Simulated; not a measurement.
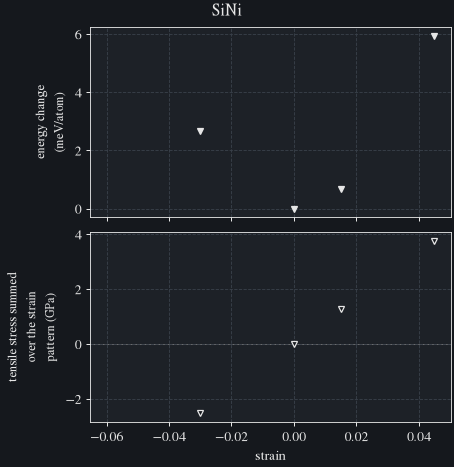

The picture above shows the energy change and tensile stress summed over the strain pattern against strain for SiNi, space group P2_13 (No. 198).

Structure:
```yaml
crystal:
  lattice:
    - [4.46481, 0.00000, 0.00000]
    - [0.00000, 4.46481, 0.00000]
    - [0.00000, 0.00000, 4.46481]
  atoms:
    - { symbol: Si, position: [0.84692, 0.84692, 0.84692] }
    - { symbol: Si, position: [0.65308, 0.15308, 0.34692] }
    - { symbol: Si, position: [0.34692, 0.65308, 0.15308] }
    - { symbol: Si, position: [0.15308, 0.34692, 0.65308] }
    - { symbol: Ni, position: [0.14873, 0.14873, 0.14873] }
    - { symbol: Ni, position: [0.35127, 0.85127, 0.64873] }
    - { symbol: Ni, position: [0.64873, 0.35127, 0.85127] }
    - { symbol: Ni, position: [0.85127, 0.64873, 0.35127] }
```

Computed with an electronic-structure code: homogeneous strain of a crystal along one Voigt pattern with engineering shear, fractional coordinates fixed, by plane-wave density functional theory with PAW datasets, free energies less that of the undisturbed cell; scalar-relativistic. Level: r2SCAN, no spin polarisation.

wave cutoff 500 eV; k mesh 10×10×10; occupations Gaussian; smearing width 0.15 eV; k shift (0, 0, 0) (mesh steps); start relaxed; strain pattern (0, 0, 0, 0, 1, 0) (xx yy zz yz xz xy with engineering shear).

The point at strain −0.060 is left out of the plot. What does the calculation give there?

```tsv
strain	energy change (meV/atom)	tensile stress summed over the strain pattern (GPa)
-0.060	10.50	-4.950
```

Keep in mind: no spin polarisation, a magnetic state may lie lower.

Timing: 5 of the runs behind this (r2SCAN single point; inputs of 8 atoms) needed 29 s to 1.9 min of wall time each (median 96 s), on 2 threads of Intel Xeon 6975P-C (Granite Rapids). Launch command: `dft run input.yaml --threads 2 --pin off --max-ram 5120MiB --backend cpu --events-out ev --progress --plain --runs-dir out`. The hosts were shared with other jobs. The program was a development build.
